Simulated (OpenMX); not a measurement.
## Energy of Se along an even scaling of the cell

System: Se (P3₁21, 3 atoms in the cell).
Method: Kohn-Sham DFT of a periodic cell, PBE, OpenMX 2013 PBE set, no spin polarisation (OpenMX 3.8.5).

The 7 runs differ only in the geometry, by an even scaling of the cell at fixed fractional positions. The structure derives from an entry of the Crystallography Open Database.

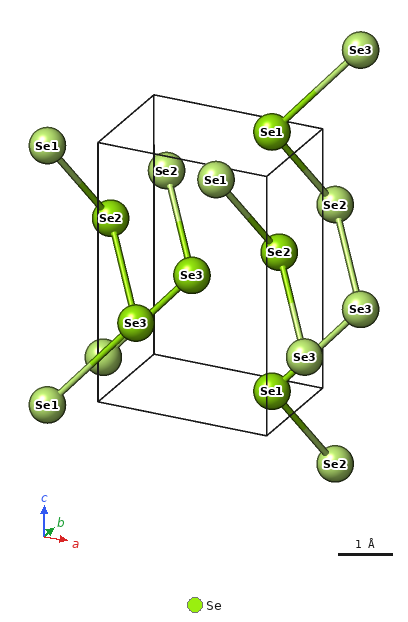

Figure 1. The structure of run 4 (ball-and-stick view of the cell of the calculation, seen slightly off an axis; neighbours outside the cell are drawn fainter; atoms are numbered from 1 in the order of the input). An atom can appear more than once, as a periodic image.

**Input of run 4**
```
System.CurrrentDirectory             ./
System.Name                          Se
DATA.PATH                            ./DFT_DATA13
level.of.stdout                      1
level.of.fileout                     1
Species.Number                       1
<Definition.of.Atomic.Species
  Se  Se7.0-s3p2d2f1         Se_PBE13
Definition.of.Atomic.Species>

Atoms.Number                         3
Atoms.SpeciesAndCoordinates.Unit     FRAC
<Atoms.SpeciesAndCoordinates
    1  Se    0.7746000000    0.7746000000    0.0000000000   3.000  3.000
    2  Se    0.0000000000    0.2254000000    0.6666666667   3.000  3.000
    3  Se    0.2254000000    0.0000000000    0.3333333333   3.000  3.000
Atoms.SpeciesAndCoordinates>

Atoms.UnitVectors.Unit               Ang
<Atoms.UnitVectors
     4.3662000000    0.0000000000    0.0000000000
    -2.1831000000    3.7812401180    0.0000000000
     0.0000000000    0.0000000000    4.9536000000
Atoms.UnitVectors>

scf.XcType                           GGA-PBE
scf.SpinPolarization                 off
scf.ElectronicTemperature            580.226
scf.energycutoff                     300.0
scf.maxIter                          100
scf.EigenvalueSolver                 band
scf.Kgrid                            7 7 7
scf.Mixing.Type                      rmm-diisk
scf.Init.Mixing.Weight               0.05
scf.Min.Mixing.Weight                0.001
scf.Max.Mixing.Weight                0.3
scf.Mixing.History                   25
scf.Mixing.StartPulay                8
scf.criterion                        1.0e-8
scf.stress.tensor                    on
MD.Type                              nomd
Band.dispersion                      on
Band.Nkpath                          9
<Band.kpath
   15   0.000000  0.000000  0.000000    0.500000  0.000000  0.000000  G M
    9   0.500000  0.000000  0.000000    0.333333  0.333333  0.000000  M K
   18   0.333333  0.333333  0.000000    0.000000  0.000000  0.000000  K G
   12   0.000000  0.000000  0.000000    0.000000  0.000000  0.500000  G A
   15   0.000000  0.000000  0.500000    0.500000  0.000000  0.500000  A L
    9   0.500000  0.000000  0.500000    0.333333  0.333333  0.500000  L H
   18   0.333333  0.333333  0.500000    0.000000  0.000000  0.500000  H A
   12   0.500000  0.000000  0.500000    0.500000  0.000000  0.000000  L M
   12   0.333333  0.333333  0.000000    0.333333  0.333333  0.500000  K H
Band.kpath>
```

Command:
```bash
openmx Se.dat -nt 1 > Se.std
```

Lattice vectors (Å) and fractional positions of run 4:
```
   4.366200    0.000000    0.000000
  -2.183100    3.781240    0.000000
   0.000000    0.000000    4.953600
Se  0.774600  0.774600  0.000000
Se -0.000000  0.225400  0.666667
Se  0.225400  0.000000  0.333333
```

Run 3 has the same physical settings and fractional positions; its lattice vectors (Å) are:
```
   4.336896    0.000000    0.000000
  -2.168448    3.755862    0.000000
   0.000000    0.000000    4.920353
```

**Results, with one run withheld**

```csv
run,volume per atom (Å³),"free energy per atom, from the lowest run given (meV)",gap on the mesh (eV)
1,25.625,60.44,1.14
2,26.170,38.98,1.17
3,26.716,?,?
4,27.261,11.23,1.20
5,27.806,3.87,1.22
6,28.351,0.27,1.23
7,28.896,0.00,1.24
```

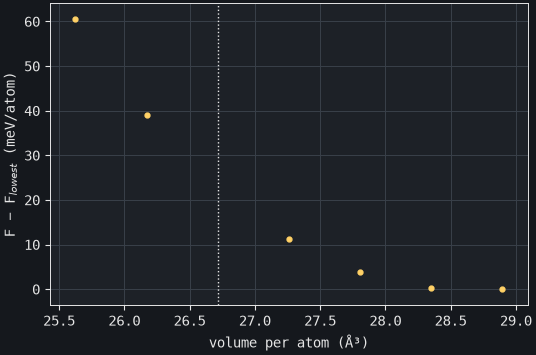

Figure 2. Free energy per atom of the runs given; the dotted line marks run 3.

Fit the runs given and predict run 3.

A cubic polynomial in V^(−2/3) (the Birch–Murnaghan form), fitted to the 6 runs given, misses them by at most 0.01 meV per atom. With x = V^(−2/3) − 0.11027 Å⁻², it reads F = 10.406 + 6125.4 x + 8.9084e+05 x² + 3.5071e+06 x³ (meV per atom). At run 3 it gives 22.75 meV per atom, and the run itself gives 22.76. The fit has its minimum at 28.668 Å³ per atom, where V d²F/dV² gives 48.3 GPa. Cell shape and fractional positions are held, so this is the stiffness under even scaling; the relaxed bulk modulus wasn't computed and can be far lower in a crystal of layers, chains or molecules like this one. The gap on the mesh goes, without turning, from 1.14 eV in run 1 to 1.24 eV in run 7; run 3 has 1.18 eV. These are gaps of this functional on this mesh, which can miss the band edges; they aren't the measured gap.

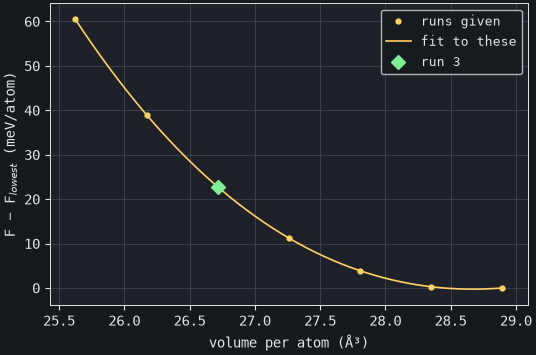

Figure 3. The fit and the withheld run.

**Some lines of the output (run 3)**
```
[...]
  Cell_Volume =    540.855686239969 (Bohr^3)
        Total energy (Hartree) at MD = 1
   kloop=0
   kloop=1
   kloop=171
```

Notes: With a small basis of atomic orbitals these values can differ much from converged plane-wave results.

Wall times with 3 atoms in the input: PBE single point (6 runs), 3.1 to 4.2 min each; PBE band structure, 3.7 min. They ran on one thread of Intel Xeon Platinum 8259CL (Skylake/Cascade Lake). Each time covers all that its run computed. The hosts were shared, so the times are rough.
